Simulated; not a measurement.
Take the following structure.

```cif
data_structure
_symmetry_space_group_name_H-M 'P -6 m 2'
_symmetry_Int_Tables_number 187
_cell_length_a 3.3144
_cell_length_b 3.3144
_cell_length_c 16.6587
_cell_angle_alpha 90.000
_cell_angle_beta 90.000
_cell_angle_gamma 120.000
_cell_volume 158.48
loop_
_atom_site_label
_atom_site_type_symbol
_atom_site_symmetry_multiplicity
_atom_site_Wyckoff_symbol
_atom_site_fract_x
_atom_site_fract_y
_atom_site_fract_z
_atom_site_occupancy
W1 W 1 b 0.00000 0.00000 0.50000 1
Se1 Se 2 h 0.33333 0.66667 0.59970 1
```

### Summarise the structure in words.

The material is WSe₂. The cell comprises 1 formula unit: 1 W, 2 Se. The coordination shell of W holds six Se in a trigonal prismatic arrangement at 2.53 Å. Se is coordinated by three W in a trigonal pyramidal arrangement at 2.53 Å. Some metal-metal contacts may not be counted. The contacts within bonding distance build WSe2 layers parallel to (001).

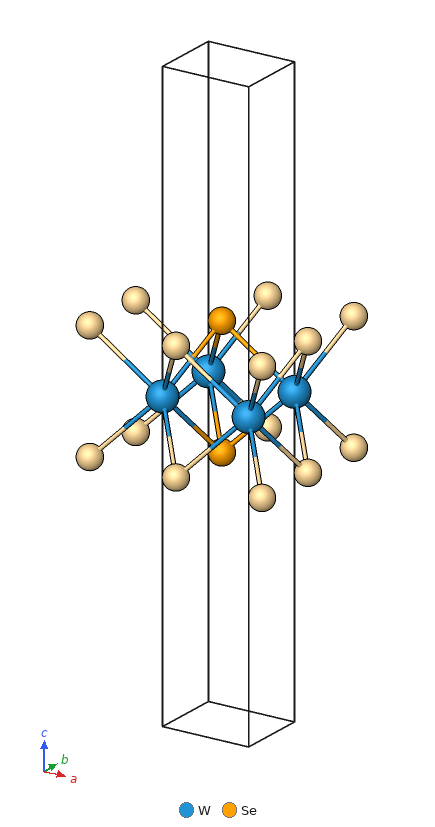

This ball-and-stick model is shown slightly off an axis. The box is the simulation cell; atoms on or close to its faces, edges and corners are drawn wherever they repeat. Periodic images bonded to atoms of the box are shown as well, in fainter colours.

Origin of the cell: a structure listed in the Materials Project. Atoms and cell were optimised with DFT r2SCAN, scalar-relativistic, plane waves, PAW.

Time and hardware: a run of the r2SCAN cell relaxation behind this (3 atoms in its input) needed 1.8 min on one thread of Arm Neoverse V1. The command was `dft run input.yaml --threads 1 --pin off --max-ram 2560MiB --backend cpu --events-out ev --progress --plain --runs-dir out`. The host was shared, and the program was a development build.
